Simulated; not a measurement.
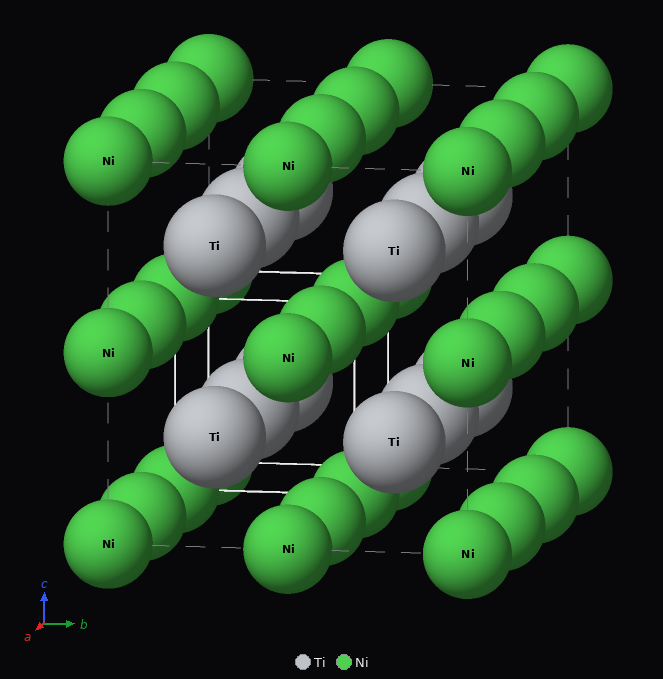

Shown here is a spheres-only view of the crystal, taken slightly off an axis. Shown are 3×2×2 repeats of the conventional unit cell, one of them outlined in solid lines. Cell: a = 2.956 Å, b = 2.956 Å, c = 3.136 Å, α = 90.00°, β = 90.00°, γ = 90.00°.

What does the picture show?

- The formula is TiNi.
- The symmetry is that of P4/mmm (No. 123), on a primitive tetragonal lattice.
- Content of the cell: 1 Ti, 1 Ni (Z = 1).

It derives from a structure as deposited in the Crystallography Open Database. The cell was then strained or its atoms displaced on purpose. The program was used for an electronic-structure calculation on it.

Cost: the run behind this (2 atoms in its input) took 22 s of wall time on one thread (processor not recorded). The program was a development build.
